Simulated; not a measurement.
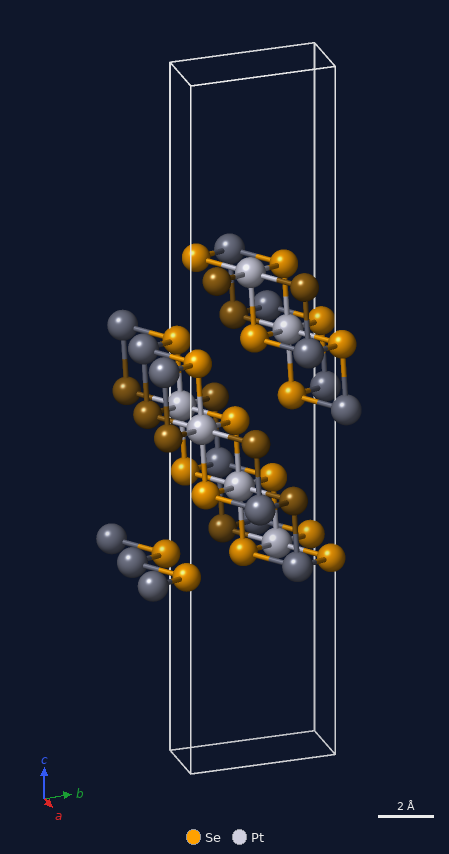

This ball-and-stick model is shown slightly off an axis. The edges of the simulation cell are marked. Neighbours across the faces are drawn wherever a bond reaches them, in fainter colours. Cell: a = 3.761 Å, b = 6.148 Å, c = 26.218 Å, α = 90.00°, β = 90.00°, γ = 107.81°.

- The stoichiometry is PtSe₂.
- With Z = 5, the cell contains 5 Pt, 10 Se.
- Pt takes three kinds of site: two a cell with five Se in a distorted square pyramidal arrangement at about 2.5 Å; two a cell with six Se in a distorted octahedral arrangement at about 2.5 Å; one a cell with six Se in a distorted octahedral arrangement at about 2.5 Å.
- With the bonds drawn, the coordination numbers are Se 2 to 3 (mean 2.8).
- The bonds build PtSe2 chains along [100].

The initial geometry was a structure based on an entry of the Crystallography Open Database, from which, or from its relaxed cell, a slab was cut. Earlier steps of the study, as a rule a relaxation of our own, may have changed the cell and positions, so they can lie some per cent off the listed ones. It was run through an electronic-structure code as a DFT input.

At this level of theory the run's own cell isn't at rest (forces up to 1.1 eV/Å), so its distances can differ from those at equilibrium, the more so the softer the solid.

The PBEsol single point behind this (15 atoms in its input) took 1.7 min (wall time) on 2 threads of Intel Xeon 6975P-C (Granite Rapids), with a peak memory of 2.3 GiB. The command was `dft run input.yaml --threads 2 --pin off --max-ram 5120MiB --backend cpu --events-out ev --progress --plain --runs-dir out`. The host was shared with other jobs. The program was a development build.
